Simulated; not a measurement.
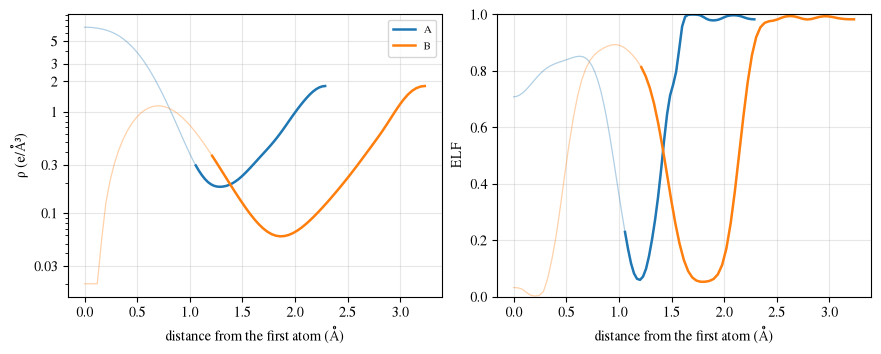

CsCaH3. Valence electron density and ELF along straight lines between neighbouring atoms. Thin, pale parts lie inside the atomic spheres.

Space group Pm-3m; a cell that goes back to a database of computed crystals (as listed there, or changed since), not necessarily the ambient phase; started from the database structure prototype, which need not be the ambient phase.

The calculation used an electronic-structure code, DFT, r2SCAN+rVV10, plane waves, PAW.

The density is the valence pseudo-density of a PAW calculation; it isn't the true density close to the nuclei.

Which curve belongs to which contact (Ca–H and Cs–H)? The first atom named is at distance zero.

Curve A: Ca–H (2.29 Å): ρ at the midpoint is about 0.22 e/Å³; the ELF climbs to about 1 towards the hydrogen (an ionic contact to a hydride ion). Curve B: Cs–H (3.23 Å): the density is about 0.09 e/Å³ at the midpoint; the ELF climbs to about 1 towards the hydrogen.

Cost: the r2SCAN+rVV10 relaxation behind this (5 atoms in its input) needed 16 s on 2 threads of Arm Neoverse V1, with a peak memory of 0.67 GiB. The host was shared with other jobs. The program was a development build.
